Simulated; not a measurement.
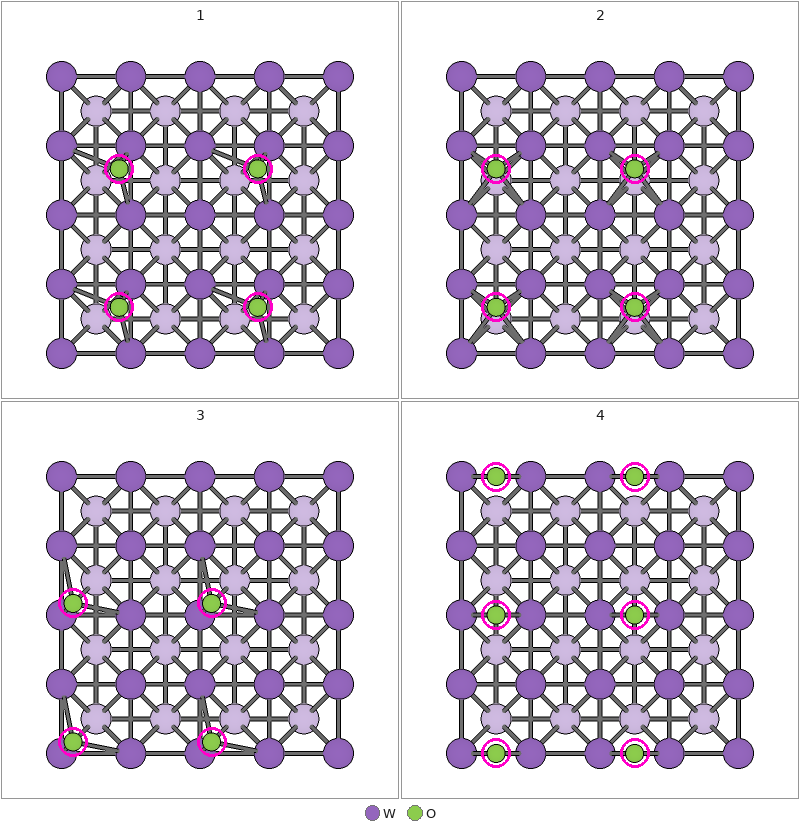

O on a W(100) slab cut from the Fm-3m phase, its upper half relaxed before the scan (12 atoms of substrate and one adsorbate in a 2 × 2 cell). O is moved over the surface cell; relaxed at each place: the height of the adsorbate's atoms; substrate rigid; the origin of the map has the adsorbate above W9. Places are given modulo a cell vector. The map is drawn in real space over the plane of the surface. The grid has 6 × 6 points; 10 points were computed and 26 follow by symmetry. Places are given in fractions of the 1 × 1 surface cell. Energies: eV, counted from the lowest grid point. The runs have no spin polarisation; a magnetic state may lie lower. The calculation used DFT PBE, scalar-relativistic, plane waves, PAW. Settings: cutoff 420 eV, k-mesh 5×5×1, gaussian smearing 0.1 eV, no spin polarisation.

The numbered pictures are structures from this grid. Rings mark the moved atoms.

Which is the most stable, and how do the others follow?

Answer. 4, at a bridge site between two W atoms, (3/6, 0/6) of the cell vectors: 0.00 eV; 2, at (3/6, 4/6) of the cell vectors [nearest 2 W at 2.06 Å]: 0.18 eV; 1, at (5/6, 4/6) of the cell vectors [nearest 1 W at 1.81 Å]: 0.36 eV; 3, at (1/6, 1/6) of the cell vectors [nearest 1 W at 1.77 Å]: 0.62 eV.

The map, with the structures marked:

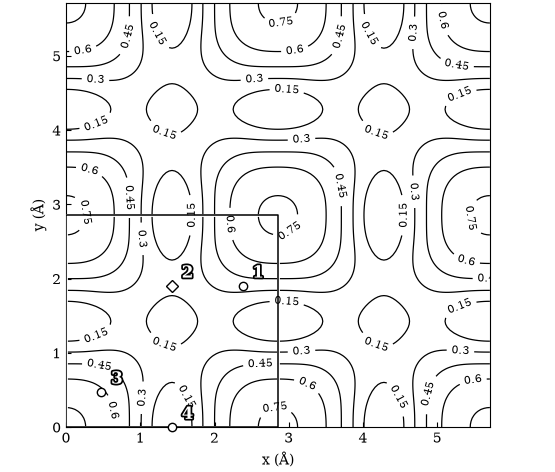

The picture shows contour lines labelled in eV, the outline of one cell of the 2 × 2 shown. Between grid points the surface is interpolated.

PAW datasets: the set soft_1.

A run of the calculation behind this (13 atoms in its input) took 8.6 min of wall time on 4 threads of Intel Xeon Platinum 8259CL (Skylake/Cascade Lake). The command was `dft run input.yaml --threads 4 --pin off --max-ram 12288MiB --backend cpu --events-out ev --progress --plain --runs-dir out`. The host was shared, and the program was a development build.
